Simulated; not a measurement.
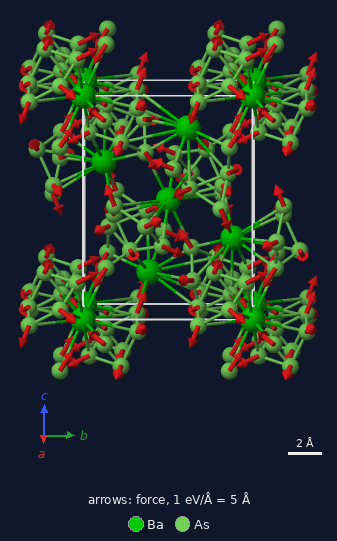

Starting geometry of a crystal of Ba$_{3}$As$_{14}$ (built on the database_14 type) with the computed forces as red arrows. Style: ball-and-stick. Shown: the reduced cell, from a free direction. Lengths and directions refer to the drawn axes.

Case: structure listed in a database for this formula (P2_1/c, No. 14).

These are results of an electronic-structure code, DFT PBE, scalar-relativistic, plane waves, PAW, not measurements. Settings: plane-wave cutoff 420 eV; k-point mesh 6 × 2 × 4; occupations gaussian; smearing width 0.02 eV; no spin polarisation; cell and atoms relaxed; force threshold 0.01 eV/Å; at most 80 steps.

**What follows when this structure is relaxed?**

It isn't relaxed: the largest force vector, on As atoms, is 0.35 eV/Å. The final displacements follow the starting forces only in part (cosine between the two patterns 0.66). After 4 accepted moves (5 points after the start) the energy has fallen by 3.1 meV per atom. Largest force component: 0.28 eV/Å at the start, 0.0094 eV/Å at the end. The pressure goes from 0.93 to 0.01 GPa. At 1 point the geometry stayed and the basis and grid were re-selected for the new cell (energy shift of less than 0.05 meV per atom at most each time). The largest moves relative to the cell, 0.046 Å, are those of Ba atoms. By element the largest moves are Ba 0.046 Å, As 0.044 Å. The drawn cell changes as follows: a 6.910 → 6.918 Å (+0.1 %), b 10.386 → 10.360 Å (−0.2 %), c 13.842 → 13.901 Å (+0.4 %), γ 90.4° → 90.3°; the volume changes by +0.3 %. Among the contacts that change: As–Ba 3.657 → 3.697 Å, As–Ba 4.207 → 4.173 Å, As–As 2.430 → 2.461 Å, As–Ba 3.463 → 3.433 Å. The space group stays P2_1/c (No. 14).

A run of the PBE cell relaxation behind this (34 atoms in its input) needed 12 min (wall time) on 8 threads of Intel Xeon Platinum 8488C (Sapphire Rapids), with a peak memory of 13 GiB. The command was `dft run input.yaml --threads 8 --pin off --max-ram 20480MiB --backend cpu --events-out ev --progress --plain --runs-dir out`. The host was shared with other jobs. The program was a development build.
